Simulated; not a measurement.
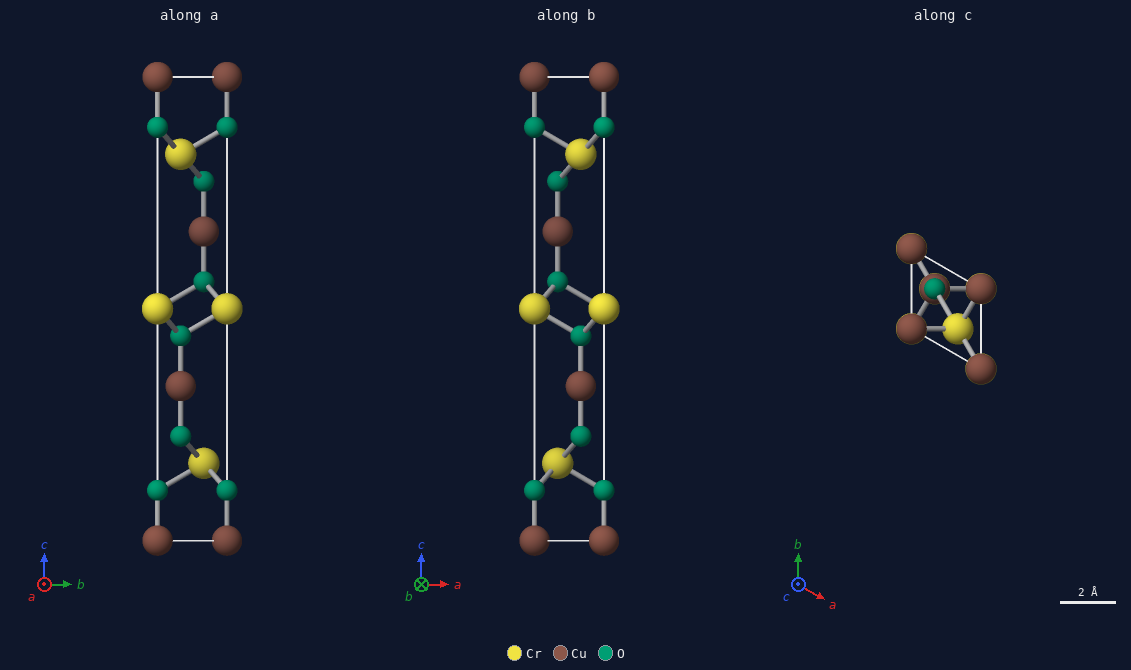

The crystal in a ball-and-stick representation, seen along the a axis, along the b axis and along the c axis. Atoms at the boundary of the conventional unit cell (the box) are drawn once for each face, edge or corner they touch.

The composition is CrCuO₂.

### Name the structure type.

Delafossite (3R) type.

### What does the coordination shell of O look like?

Each O has three Cr and one Cu in a distorted tetrahedral arrangement (about 2.0 Å to Cr, 1.9 Å to Cu).

### What surrounds each Cu atom?

Two O in a linear arrangement at about 1.9 Å. Some metal-metal contacts may not be counted.

### What kind of network do the bonds form?

The bonds build a three-dimensional framework.

Starting structure: a structure as deposited in the Crystallography Open Database. Earlier steps of the study, as a rule a relaxation of our own, may have changed the cell and positions, so they can lie some per cent off the listed ones. A calculation with the program used it as input.

At this level of theory the run's own cell isn't at rest (compressed, at 7 GPa), so its distances can differ from those at equilibrium, the more so the softer the solid.

Cost: the PBE+U single point behind this (4 atoms in its input) took 8.2 s of wall time on 4 threads of AMD EPYC 9R45 (Zen 5), with a peak memory of 1.3 GiB. The command was `dft run input.yaml --threads 4 --pin off --max-ram 9216MiB --backend cpu --events-out ev --progress --plain --runs-dir out`. The host was shared, and the program was a development build.
